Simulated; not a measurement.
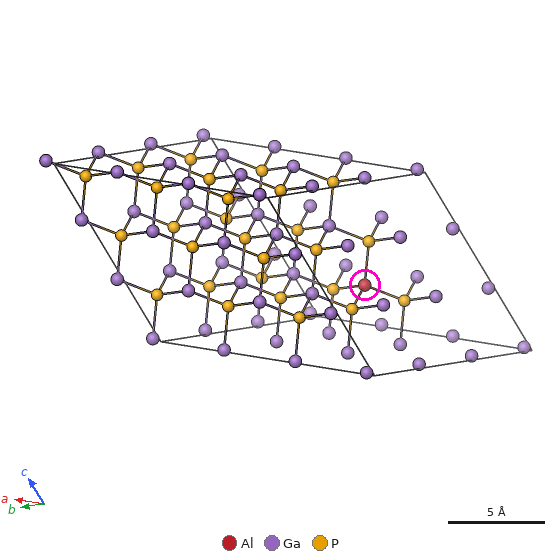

Structure drawing (ball-and-stick), viewed from a general direction. The lines enclose the supercell; boundary atoms appear with their images. The host is GaP, in a cell of 54 sites, and the cell is neutral. A ring marks the defect's site.

What kind of defect was put in?

Answer. Aluminium on a gallium site (a substitutional impurity). It is bonded to four P in a tetrahedral arrangement at about 2.4 Å.

The atoms were relaxed in the host's cell with DFT PBE, scalar-relativistic, plane waves, PAW.

The PBE relaxation behind this (54 atoms in its input) needed 27 s (wall time) on 8 threads of Arm Neoverse V1, with a peak memory of 4.7 GiB. The machine was shared with other jobs. The program was a development build.
